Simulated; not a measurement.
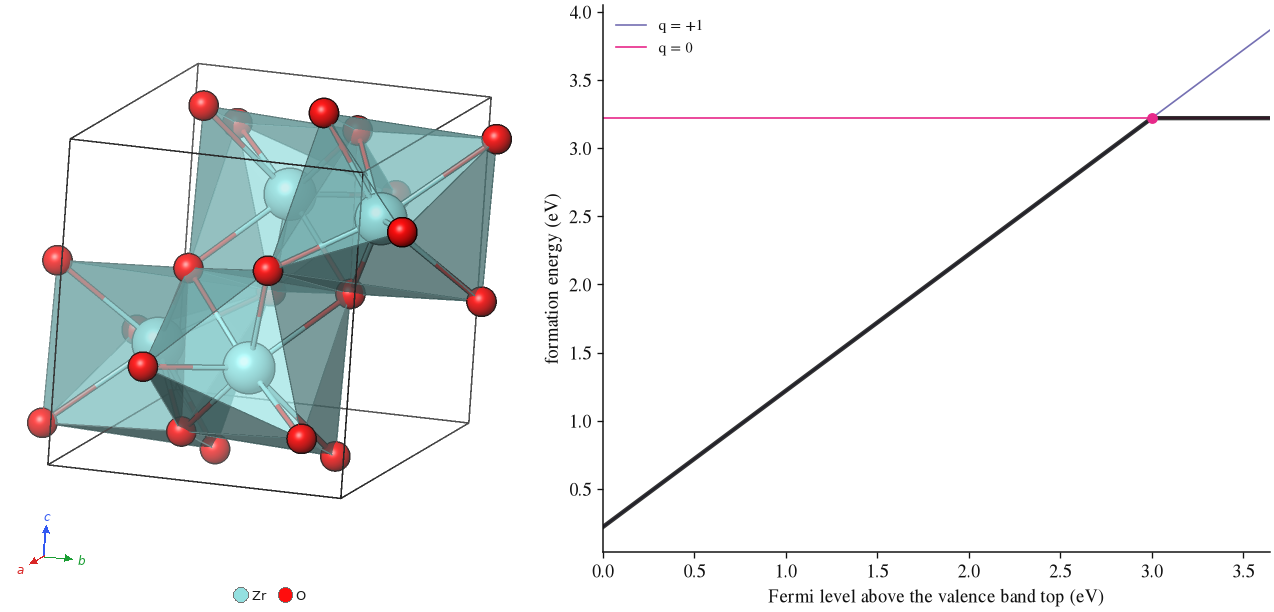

Computed with an electronic-structure code: plane-wave DFT with PAW datasets, no spin-orbit coupling: charge states of a defect in a supercell, each relaxed, energies with the Fermi level at the host's valence band top, point-charge and alignment terms added, levels over that top; states with a carrier in a band of the host get no energy and no level, and a charge is named only where none of them lies lower; host gap over the whole zone. Level: PBE.

- host atoms in supercell: 24
- wave cutoff: 420 eV
- k mesh: 2×2×2
- k shift: (0.5, 0.5, 0.5) (mesh steps)
- xc grid: 2
- gaussian smearing: 0.02 eV
- start displacement: 0 Å
- electrons started on: no chosen atoms
- host gap: 3.646 eV

Cell as given: a = 5.190 Å, b = 5.242 Å, c = 5.378 Å, α = 90.00°, β = 99.68°, γ = 90.00°; 12 atoms.

Formation energy of each charge state against the Fermi level for Nb on Zr in ZrO₂. The thick line follows the lowest charge state; the axis spans the host's computed gap. The cell is drawn beside the plot.

The stable charge changes at 3.00 eV (+1/0) above the valence band top. The lowest state is +1 at the valence band top, +1 at mid-gap and 0 at the conduction band bottom, 3.65 eV higher. With the Fermi level at mid-gap the formation energy is 2.0 eV against the elements' standard states.

Keep in mind: small supercell.

Wall times with 24 atoms in the input: PBE single point, 1.6 s; PBE relaxation (2 runs), 32 to 49 s each. They ran on 8 threads of Arm Neoverse V1. Launch command: `dft run input.yaml --threads 8 --pin off --max-ram 16384MiB --backend cpu --events-out ev --progress --plain --runs-dir out`. The times give a sense of scale, and aren't a controlled comparison. The machines were shared with other jobs. The program was a development build.
